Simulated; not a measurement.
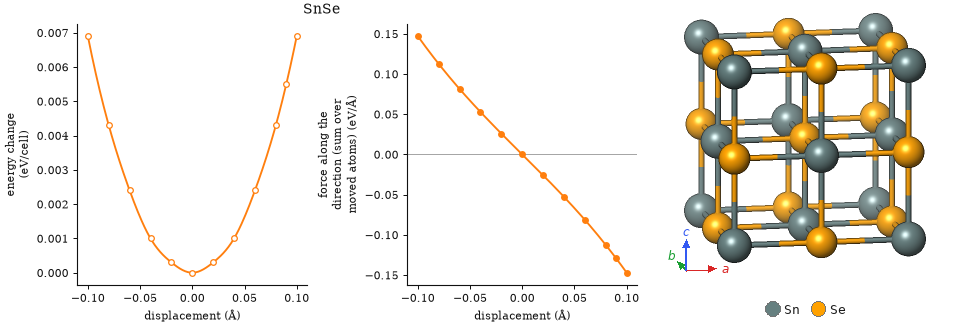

The picture above shows the energy change and force along the direction (sum over moved atoms) against displacement for SnSe, space group Fm-3m (No. 225). The cell is drawn beside the plot.

Structure:
```yaml
crystal:
  lattice:
    - [5.89330, 0.00000, 0.00000]
    - [0.00000, -5.89330, 0.00000]
    - [0.00000, 0.00000, -5.89330]
  atoms:
    - { symbol: Sn, position: [0.00000, 0.00000, 0.00000] }
    - { symbol: Sn, position: [0.50000, 0.50000, 0.00000] }
    - { symbol: Sn, position: [0.50000, 0.00000, 0.50000] }
    - { symbol: Sn, position: [0.00000, 0.50000, 0.50000] }
    - { symbol: Se, position: [0.50000, 0.00000, 0.00000] }
    - { symbol: Se, position: [0.00000, 0.50000, 0.00000] }
    - { symbol: Se, position: [0.00000, 0.00000, 0.50000] }
    - { symbol: Se, position: [0.50000, 0.50000, 0.50000] }
```

Calculation: one atom of a crystal moved along a line, all else fixed, by plane-wave density functional theory with PAW datasets, free energies less that of the undisturbed cell; scalar-relativistic. Level: LDA, no spin polarisation.

wave cutoff 420 eV; k mesh 6×6×6; occupations Gaussian; smearing width 0.05 eV; k shift (0, 0, 0) (mesh steps); start relaxed; moved atom 5; direction (0, 0, 1) (Cartesian unit vector).

The points at displacement −0.08, −0.04, 0.02, 0.06 and 0.1 follow from computed ones by symmetry.

**At which displacement is the energy change least?**

The lowest computed point is at displacement 0.00 Å (0.0000 eV/cell), and no other minimum shows.

**Read off the course of the force along the direction (sum over moved atoms).**

It falls from 0.1471 eV/Å at displacement −0.10 Å to −0.1471 eV/Å at 0.10 Å, and changes sign near 0.00 Å.

**What does the calculation give for the harmonic force constant k (E = k x²/2 near the start)?**

1.29 eV/Å².

Time and hardware: 7 of the runs behind this (LDA single point; inputs of 8 atoms) needed 39 to 96 s of wall time each (median 94 s), on one thread of Intel Xeon at 2.5 GHz (Skylake/Cascade Lake). Launch command: `dft run input.yaml --threads 1 --pin off --max-ram 2560MiB --backend cpu --events-out ev --progress --plain --runs-dir out`. The hosts were shared, and the program was a development build.
